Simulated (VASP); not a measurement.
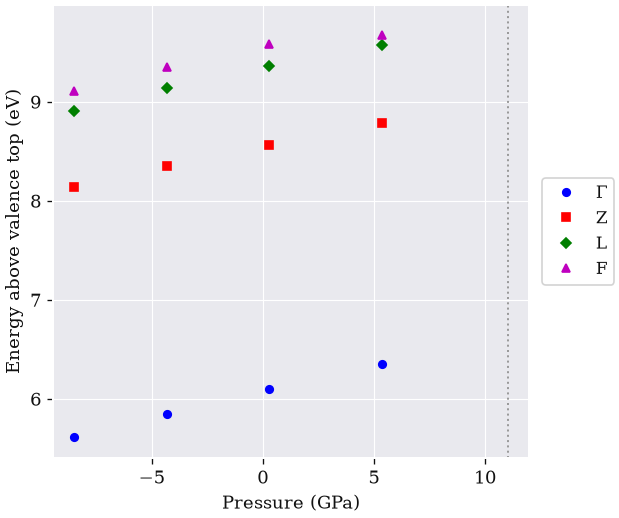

Lowest conduction level at each named k point, counted from the valence-band top at Γ. In reduced coordinates of the cell that was run, Z is (0.5, 0.5, 0.5), L is (0.5, 0, 0) and F is (0.5, 0.5, 0). One run is left out (dotted line).

System: corundum-type Al$_{2}$O$_{3}$, space group R-3c, 10 atoms in the primitive cell. The cell is scaled at fixed shape and fractional positions. At 8.58 Å³/atom, a = 4.777 Å, c = 13.029 Å (hexagonal axes). Level of theory: PBE with D3(BJ) dispersion, VASP PAW PBE potentials, release 64 (Al, O), no spin polarisation, no spin-orbit coupling, 6×6×6 k mesh, 520 eV cutoff, Gaussian smearing of 0.02 eV; code VASP 6.6.1.

```csv
pressure,Γ (eV),Z (eV),L (eV),F (eV),volume (Å³/atom)
−8.5 GPa,5.61,8.14,8.91,9.11,8.93
−4.3 GPa,5.85,8.35,9.13,9.35,8.75
0.3 GPa,6.09,8.56,9.36,9.58,8.58
5.4 GPa,6.35,8.78,9.57,9.68,8.41
```

Question: Estimate the values at 11.0 GPa.

Answer: Fits through the other points give 6.66 eV at Γ (a straight line), 9.05 eV at Z (a straight line), 9.76 eV at L (a parabola) and 9.67 eV at F (a parabola). The run itself gives 6.62, 9.00, 9.76 and 9.77 eV; the largest miss is 0.10 eV, at F, at the end of the range, where the fit has to extrapolate.

Question: Which of these conduction levels is lowest, and does that change?

Answer: The lowest is the one at Γ, over the whole range, so among these points the gap stays direct.

LDA, GGA and most meta-GGA functionals understate gaps.

Run times: 5 timed runs behind this (PBE+D3(BJ) equation of state; inputs of 10 atoms) took 32 to 37 s of wall time each (median 35 s), on 4 MPI ranks of AMD EPYC 7R13 (Zen 3). Launch command: `mpirun -np 4 vasp_std > vasp.out`. The hosts were shared with other jobs.
